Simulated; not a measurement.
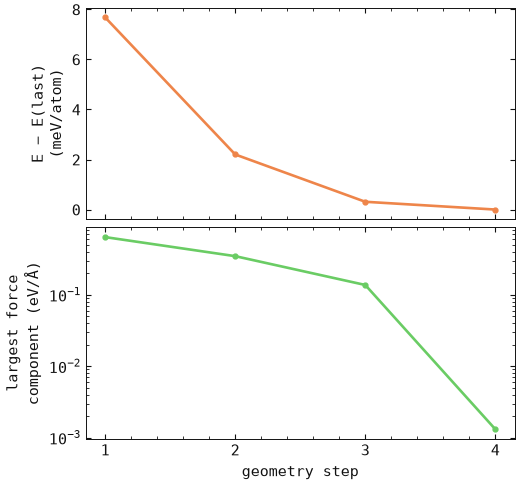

History of a geometry optimisation. The run: Li15TlBr16 (defect cell, 32 atoms in the cell, total charge +1), by the program, DFT PBE, scalar-relativistic, plane waves, PAW; cutoff 420 eV, 2×2×2 k-mesh, Gaussian smearing of 0.01 eV, collinear spins. Only the atoms move.

The optimisation met its thresholds at geometry 4, counting the start as the first. The energy fell by about 7.7 meV/atom from the first step to the last. The largest force component goes from about 0.64 eV/Å at the start to 1.3 × 10⁻³ eV/Å at the end.

Time and hardware: the PBE relaxation behind this (32 atoms in its input) needed 49 s of wall time on 4 threads (processor not recorded). The program was a development build.
